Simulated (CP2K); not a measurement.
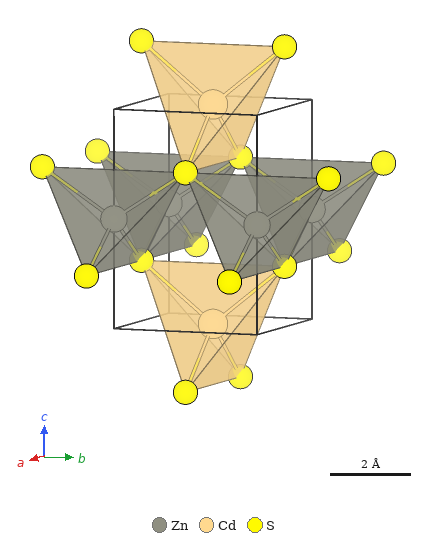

Figure 1. The structure as given in the input (polyhedral view of the cell of the calculation, seen slightly off an axis; polyhedra are completed across the faces of the cell).

**ZnCdS$_{2}$: single-point calculation**

The run: single-point calculation of ZnCdS$_{2}$ (P-4m2, 4 atoms in the cell). Method and program: DFT, PBE, Gaussian and plane waves, basis SZV-MOLOPT-SR-GTH, GTH potentials (CP2K 2026.2).

The structure derives from a Materials Project entry. The geometry comes from this level: r2SCAN (a point of a series of volumes). It belongs to a series of runs on one base structure; here: volume -6%.

**Input**
```
&GLOBAL
 PROJECT run
 RUN_TYPE ENERGY_FORCE
 PRINT_LEVEL LOW
&END GLOBAL
&FORCE_EVAL
 METHOD QS
 STRESS_TENSOR ANALYTICAL
 &DFT
  BASIS_SET_FILE_NAME BASIS_MOLOPT
  POTENTIAL_FILE_NAME GTH_POTENTIALS
  &QS
   EXTRAPOLATION USE_GUESS
  &END QS
  &MGRID
   CUTOFF 500
   REL_CUTOFF 50
  &END MGRID
  &XC
   &XC_FUNCTIONAL PBE
   &END XC_FUNCTIONAL
  &END XC
  &KPOINTS
   SCHEME MONKHORST-PACK 5 5 5
   SYMMETRY F
   FULL_GRID F
  &END KPOINTS
  &SCF
   ADDED_MOS 10
   EPS_SCF 1e-6
   MAX_SCF 80
   &DIAGONALIZATION
   &END DIAGONALIZATION
   &MIXING
    METHOD BROYDEN_MIXING
    ALPHA 0.3
   &END MIXING
   &SMEAR
    METHOD FERMI_DIRAC
    ELECTRONIC_TEMPERATURE [K] 232
   &END SMEAR
   &PRINT
    &ITERATION_INFO
    &END ITERATION_INFO
   &END PRINT
  &END SCF
 &END DFT
 &SUBSYS
  &CELL
   A 3.87630831 0.00000000 0.00000000
   B 0.00000000 3.87630831 0.00000000
   C 0.00000000 0.00000000 5.58450858
  &END CELL
  &COORD
   SCALED
   Zn 0.00000000 0.00000000 0.50000000
   Cd 0.50000000 0.50000000 0.00000000
   S 0.50000000 0.00000000 0.27596329
   S -0.00000000 0.50000000 0.72403671
  &END COORD
  &KIND Zn
   BASIS_SET SZV-MOLOPT-SR-GTH
   POTENTIAL GTH-PBE
  &END KIND
  &KIND Cd
   BASIS_SET SZV-MOLOPT-SR-GTH
   POTENTIAL GTH-PBE
  &END KIND
  &KIND S
   BASIS_SET SZV-MOLOPT-SR-GTH
   POTENTIAL GTH-PBE
  &END KIND
 &END SUBSYS
 &PRINT
  &STRESS_TENSOR
  &END STRESS_TENSOR
  &FORCES
  &END FORCES
 &END PRINT
&END FORCE_EVAL
```

Machine: 2 threads of Arm Neoverse V1, 24 GiB of memory available, shared host.

Run as:
```bash
cp2k.psmp -i run.inp
```

**Log**
```
vvk267

 CP2K| version string:                                       CP2K version 2026.2
 CP2K|            -lib tblite libvori libbqb
 CP2K| Input file name                                                   run.inp

 GLOBAL| Force Environment number                                              1
 GLOBAL| Cholesky decomposition library                                ScaLAPACK
 GLOBAL| Direct generalized diagonalization requested                          F
 GLOBAL| Matrix multiplication library                                 ScaLAPACK

 GENERATE|  Preliminary Number of Bonds generated:                             0
 GENERATE|  Achieved consistency in connectivity generation.

 *******************************************************************************
 *******************************************************************************
 **                                                                           **
 **     #####                         ##              ##                      **
 **    ##   ##            ##          ##              ##                      **
 **   ##     ##                       ##            ######                    **
 **   ##     ##  ##   ##  ##   #####  ##  ##   ####   ##    #####    #####    **
 **   ##     ##  ##   ##  ##  ##      ## ##   ##      ##   ##   ##  ##   ##   **
 **   ##  ## ##  ##   ##  ##  ##      ####     ###    ##   ######   ######    **
 **    ##  ###   ##   ##  ##  ##      ## ##      ##   ##   ##       ##        **
 **     #######   #####   ##   #####  ##  ##  ####    ##    #####   ##        **
 **           ##                                                    ##        **
 **                                                                           **
 **                                                ... make the atoms dance   **
 **                                                                           **
 **                      J. Chem. Phys. 152, 194103 (2020)                    **
 **                                                                           **
 *******************************************************************************

 *** available. The full set of unoccupied MOs will be used. Use           ***
 *** 'ADDED_MOS -1' to always use all available MOs and to get rid of this ***
 *** warning.                                                              ***

 TOTAL NUMBERS AND MAXIMUM NUMBERS

  Total number of            - Atomic kinds:                                   3
                             - Atoms:                                          4
                             - Shell sets:                                     4
                             - Shells:                                        10
                             - Primitive Cartesian functions:                 19
                             - Cartesian basis functions:                     28
                             - Spherical basis functions:                     26

  Maximum angular momentum of- Orbital basis functions:                        2
                             - Local part of the GTH pseudopotential:          0
                             - Non-local part of the GTH pseudopotential:      4

 SCF PARAMETERS         Density guess:                                    ATOMIC
                        --------------------------------------------------------
                        max_scf:                                              80
                        max_scf_history:                                       0
                        max_diis:                                              4
                        --------------------------------------------------------
                        eps_scf:                                        1.00E-06
                        eps_scf_history:                                0.00E+00
                        eps_diis:                                       1.00E-01
                        eps_eigval:                                     1.00E-05
                        --------------------------------------------------------
                        level_shift [a.u.]:                             0.000000
                        added MOs                                         8    0
                        --------------------------------------------------------
                        Mixing method:                            BROYDEN_MIXING
                                                charge density mixing in g-space
                        --------------------------------------------------------
                        Smear method:                                FERMI_DIRAC
                        Electronic temperature [K]:                        232.0
                        Electronic temperature [a.u.]:                  7.35E-04
                        Accuracy threshold:                             1.00E-10
                        --------------------------------------------------------
                        No outer SCF

 Extrapolation method: initial_guess

 Number of electrons:                                                         36
 Number of occupied orbitals:                                                 18
 Number of molecular orbitals:                                                26

 Number of orbital functions:                                                 26
 Number of independent orbital functions:                                     26

 SCF WAVEFUNCTION OPTIMIZATION

  ------------------------------------------------------------------------------
     1 NoMix/Diag. 0.30E+00    0.3     1.08852181      -126.7635356681 -1.27E+02
     2 Broy./Diag. 0.30E+00    0.3     0.16268707      -128.6430967545 -1.88E+00
     3 Broy./Diag. 0.30E+00    0.3     0.12521377      -127.6082067636  1.03E+00
     4 Broy./Diag. 0.30E+00    0.3     0.00441832      -127.0339797673  5.74E-01
     5 Broy./Diag. 0.30E+00    0.3     0.00566190      -126.9766899570  5.73E-02
     6 Broy./Diag. 0.30E+00    0.3     0.00125666      -126.9877931012 -1.11E-02
     7 Broy./Diag. 0.30E+00    0.3     0.00044524      -126.9879425720 -1.49E-04
     8 Broy./Diag. 0.30E+00    0.3     0.00006934      -126.9869577433  9.85E-04
     9 Broy./Diag. 0.30E+00    0.3     0.00001925      -126.9868980153  5.97E-05
    10 Broy./Diag. 0.30E+00    0.3     0.00000291      -126.9869255132 -2.75E-05
    11 Broy./Diag. 0.30E+00    0.3     0.00000075      -126.9869305008 -4.99E-06

  *** SCF run converged in    11 steps ***

  Electronic density on regular grids:        -35.9999999924        0.0000000076
  Core density on regular grids:               35.9999999961       -0.0000000039
  Total charge density on r-space grids:        0.0000000037
  Total charge density g-space grids:           0.0000000037

  Overlap energy of the core charge distribution:               0.00000000358578
  Self energy of the core charge distribution:               -201.86694679177018
  Core Hamiltonian energy:                                     61.56821284541957
  Hartree energy:                                              33.71751150908088
  Exchange-correlation energy:                                -20.40570806712840
  Electronic entropic energy:                                  -0.00000000000000
  Fermi energy:                                                 0.21536808385235

  Total energy:                                              -126.98693050081233
  Total energy (extrapolated to T->0):                       -126.98693050081233

 ENERGY| Total FORCE_EVAL ( QS ) energy [hartree]           -126.986916846376261

 FORCES| Atomic forces [hartree/bohr]
 FORCES|   Atom     x               y               z               |f|
 FORCES|      1  3.64947580E-08  3.64951420E-08  1.19135325E-07   1.29834466E-07
 FORCES|      2 -1.76559399E-09 -8.67205641E-10 -2.23838114E-08   2.24700775E-08
 FORCES|      3 -4.67847550E-10  2.88804127E-10  1.68596975E-03   1.68596975E-03
 FORCES|      4  3.89460057E-10 -4.91983841E-10 -1.68606519E-03   1.68606519E-03
 FORCES| Sum     3.46507765E-08  3.54247566E-08  1.30910054E-09
 FORCES| Total atomic force                                       4.95711956E-08

 STRESS| Analytical stress tensor [bar]
 STRESS|                        x                   y                   z
 STRESS|      x        6.09697434631E+04   8.47263068379E-03  -2.42397620610E-04
 STRESS|      y        8.47263068379E-03   6.09700779708E+04  -1.11902677929E-03
 STRESS|      z       -2.42397620610E-04  -1.11902677929E-03   6.21876521309E+04
 STRESS| 1/3 Trace                                             6.13758245216E+04
 STRESS| Determinant                                           2.31172025692E+14

 STRESS| Eigenvectors and eigenvalues of the analytical stress tensor [bar]
 STRESS|                        1                   2                   3
 STRESS| Eigenvalues   6.09697432487E+04   6.09700781853E+04   6.21876521309E+04
 STRESS|      x           0.999679794304      0.025304324944     -0.000000199034
 STRESS|      y          -0.025304324945      0.999679794303     -0.000000919064
 STRESS|      z           0.000000175714      0.000000923806      1.000000000000
```

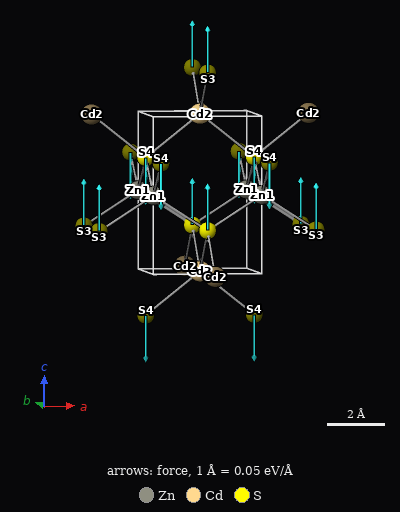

Figure 2. Forces on the atoms as teal arrows (ball-and-stick view of the cell of the calculation, seen at an oblique angle; neighbours outside the cell are drawn fainter; atoms are numbered from 1 in the order of the input). The largest act on S3, S4 (0.09 eV/Å). The geometry is not a stationary point of this energy.

**Key numbers**

| quantity | value |
| --- | --- |
| outcome | converged |
| space group (tolerance 0.01 Å) | P-4m2 (115) |
| free energy | −3455.4900 eV |
| pressure | 6.14 GPa |
| largest force (length of the vector) | 0.087 eV/Å |
| wall time | 4.3 s (CPU time 7.5 s) |
| peak memory | 0.27 GiB |

The cell is under a pressure of 6.1 GPa at this level, so it is not at its volume of zero pressure.
